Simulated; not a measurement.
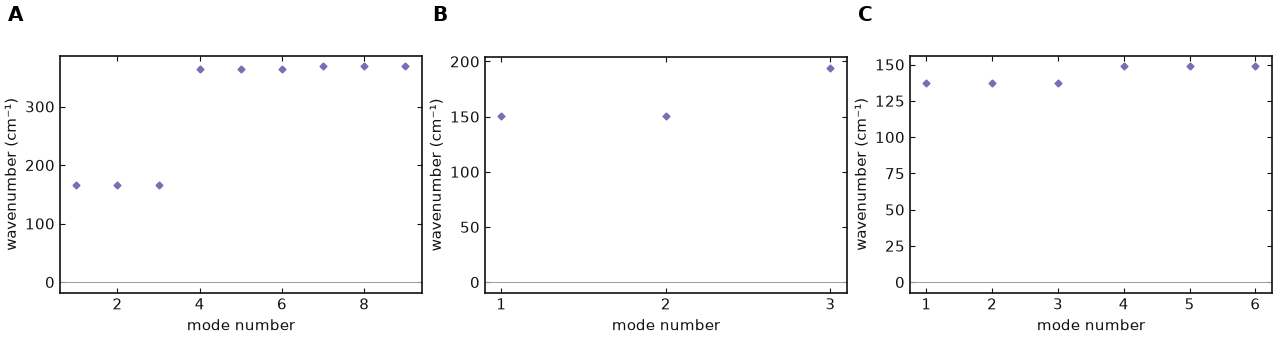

Each panel shows the zone-centre optical phonon frequencies (the three acoustic modes are left out) for one of these solids: Li₃Au, Fm-3m (No. 225), 15.3 Å³/atom; Sn₂Pt, Fm-3m (No. 225), 22.0 Å³/atom; ZnPt, P4/mmm (No. 123), 14.2 Å³/atom.

Method: harmonic phonon frequencies at the zone centre with atoms at rest in the given cell, without the long-range term of polar modes, the three translations left out, imaginary frequencies are negative; plane waves with PAW datasets, Γ-centred k mesh. Level: PBEsol, no spin polarisation.

Which panel belongs to which solid?

A is Li₃Au (modes from 165.4 to 368.5 cm⁻¹); B is ZnPt (modes from 150.4 to 194.5 cm⁻¹); C is Sn₂Pt (modes from 137.0 to 148.7 cm⁻¹).

For Li₃Au, limits of the calculation: metal sensitive to the k mesh.

For Sn₂Pt, limits of the calculation: metal sensitive to the k mesh.

For ZnPt, limits of the calculation: metal sensitive to the k mesh.

Cost: 3 timed runs behind this (PBEsol phonon) took 73 to 83 s of wall time each, on one thread of Arm Neoverse V1 or Arm Neoverse V2. The hosts were shared, so the times are rough. The program was a development build.
